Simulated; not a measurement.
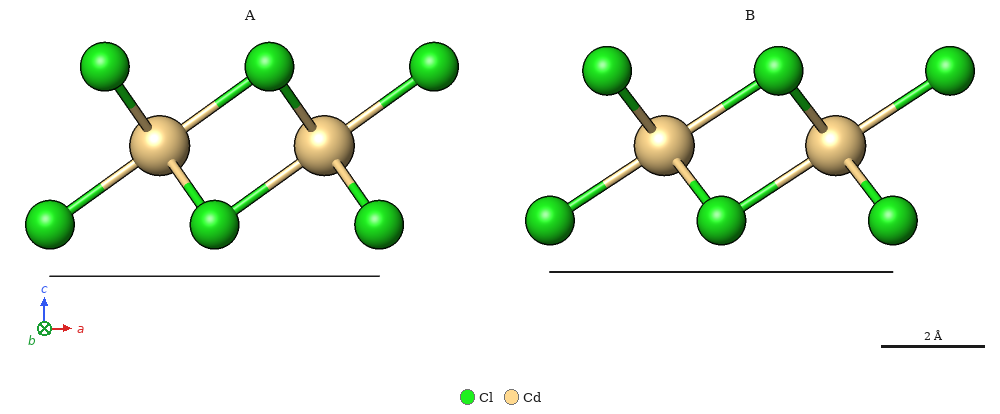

Two geometries of a slab of composition CdCl₂ (cut from the R-3m phase): one is the relaxed structure, the other was perturbed away from it. A ball-and-stick model of the 2 × 1 repeat of the cell, outlined in the plane, without the vacuum, seen along the b axis.

The calculation used an electronic-structure code, DFT PBE+D3(BJ), scalar-relativistic, plane waves, PAW. (plane-wave cutoff 420 eV; k-point mesh 9 × 9 × 1; occupations gaussian; smearing width 0.02 eV; no spin polarisation)

Which one is perturbed?

Answer. Structure A is the perturbed one. The sheet is strained in its plane (biaxially) by −4.0 %. The atoms are relaxed. Energy change: +18.0 meV per atom. In the plane the drawn cell goes a 7.697 → 7.389 Å (−4.0 %), b 3.848 → 3.694 Å (−4.0 %). The largest moves relative to the cell and the layer's centre, 0.080 Å, are those of Cl atoms. Cd stays in place. Some distances before and after: Cd–Cl 2.656 → 2.628 Å. The space group stays P-3m1 (No. 164).

Wall-clock times with 3 atoms in the input, where recorded: PBE+D3(BJ) relaxation, 47 s; PBE+D3(BJ) cell relaxation, 68 s. They ran on one thread (processor not recorded). The times give a sense of scale, and aren't a controlled comparison. The program was a development build.
